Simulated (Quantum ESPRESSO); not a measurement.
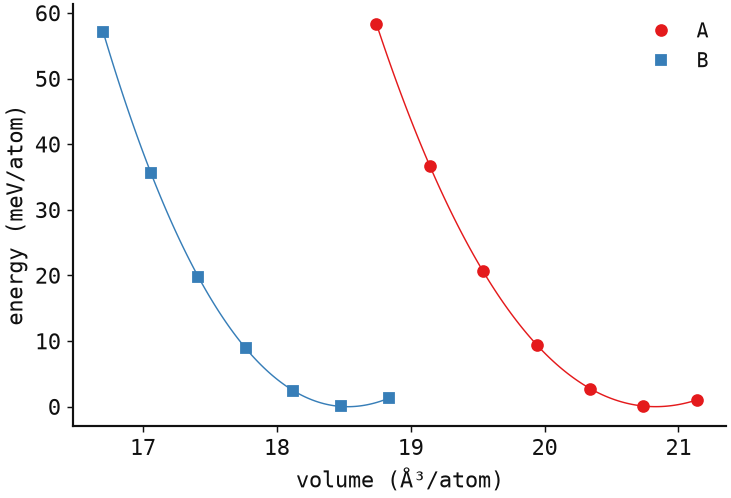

The figure compares two calculations of the energy against volume, each curve from its own zero. The first is for PbO, space group P4/nmm (No. 129).

The cell holds 4 atoms.

Computed with Quantum ESPRESSO 7.5: plane-wave DFT, no spin polarisation; energies at scaled volumes of the given cell, shape and fractions fixed, counted from the fit's minimum, third-order Birch-Murnaghan fit. Level: PBE.

k mesh 7×7×6; occupations Fermi–Dirac; smearing width 0.05 eV; potentials SSSP 1.3 efficiency PBE; wave cutoff 748.3 eV; density cutoff 5987 eV.

In the second, Pb is replaced by Sn on all its sites, which gives SnO in the same structure. The second calculation uses wave cutoff 816.342 eV.

Which of A and B is the second calculation, and what did the change do?

Answer. B. The equilibrium volume falls from 20.83 to 18.53 Å³/atom (−11 %) and the bulk modulus rises from 73.7 to 84.4 GPa (+15 %).

For PbO, limits of the calculation: spin-orbit coupling left out, heavy elements; the atomic fractions, and in a volume scan the shape, are frozen while scaling, which makes layered, chain and framework solids too stiff.

For SnO, limits of the calculation: the atomic fractions, and in a volume scan the shape, are frozen while scaling, which makes layered, chain and framework solids too stiff.

V0 and the bulk modulus come from third-order Birch–Murnaghan fits.

Time and hardware: of two timed runs behind this (PBE equation of state; inputs of 4 atoms), the shorter took 6.9 min of wall time and the longer 10 min, on one thread of Arm Neoverse V2. Launch command: `OMP_NUM_THREADS=1 pw.x -in pw.in > pw.out`. The hosts were shared, so the times are rough.
